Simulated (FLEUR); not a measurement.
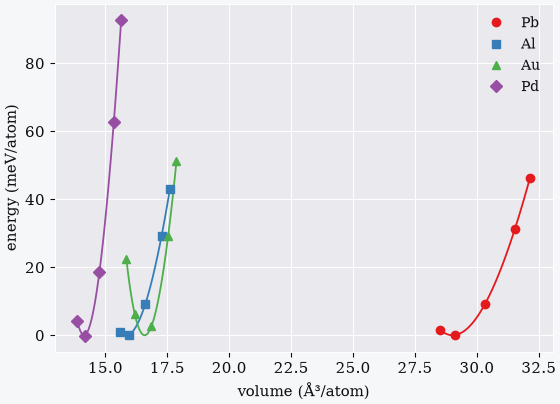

Plotted: energy against volume, with one curve for each element, for Al, Au, Pb and Pd (all in space group Fm-3m (No. 225)).

Computed with FLEUR MaX-R8.1 (later development tree): all-electron LAPW DFT, no spin polarisation; energies at scaled volumes of the given cell, shape and fractions fixed, counted from the fit's minimum, third-order Birch-Murnaghan fit. Level: PZ.

```json
{"setting": "occupations", "value": "Fermi–Dirac"}
{"setting": "smearing width", "value": "0.05 eV"}
{"setting": "potentials", "value": "all electron"}
```

Settings that differ: Pb: k mesh 9×9×9; Al: k mesh 11×11×11; Au: k mesh 11×11×11; Pd: k mesh 12×12×12.

Order the curves by fitted equilibrium volume, smallest first.

Answer. Pd 14.135, Al 15.835, Au 16.582, Pb 29.019 Å³/atom.

Order the curves by fitted bulk modulus, smallest first.

Answer. Pb 55.1, Al 85.1, Au 196.5, Pd 244.9 GPa.

Keep in mind: spin-orbit coupling left out, heavy elements (Pb, Au).

The computed values:

Pb:
```json
{"volume (Å³/atom)": "28.50", "energy (meV/atom)": "1.64"}
{"volume (Å³/atom)": "29.11", "energy (meV/atom)": "0.05"}
{"volume (Å³/atom)": "30.32", "energy (meV/atom)": "9.14"}
{"volume (Å³/atom)": "31.54", "energy (meV/atom)": "31.33"}
{"volume (Å³/atom)": "32.14", "energy (meV/atom)": "46.28"}
```

Al:
```json
{"volume (Å³/atom)": "15.61", "energy (meV/atom)": "0.90"}
{"volume (Å³/atom)": "15.94", "energy (meV/atom)": "0.18"}
{"volume (Å³/atom)": "16.60", "energy (meV/atom)": "9.04"}
{"volume (Å³/atom)": "17.27", "energy (meV/atom)": "29.26"}
{"volume (Å³/atom)": "17.60", "energy (meV/atom)": "42.86"}
```

Au:
```json
{"volume (Å³/atom)": "15.84", "energy (meV/atom)": "22.45"}
{"volume (Å³/atom)": "16.18", "energy (meV/atom)": "6.32"}
{"volume (Å³/atom)": "16.85", "energy (meV/atom)": "2.63"}
{"volume (Å³/atom)": "17.53", "energy (meV/atom)": "29.09"}
{"volume (Å³/atom)": "17.87", "energy (meV/atom)": "51.10"}
```

Pd:
```json
{"volume (Å³/atom)": "13.865", "energy (meV/atom)": "4.23"}
{"volume (Å³/atom)": "14.160", "energy (meV/atom)": "-0.17"}
{"volume (Å³/atom)": "14.750", "energy (meV/atom)": "18.50"}
{"volume (Å³/atom)": "15.340", "energy (meV/atom)": "62.77"}
{"volume (Å³/atom)": "15.635", "energy (meV/atom)": "92.84"}
```
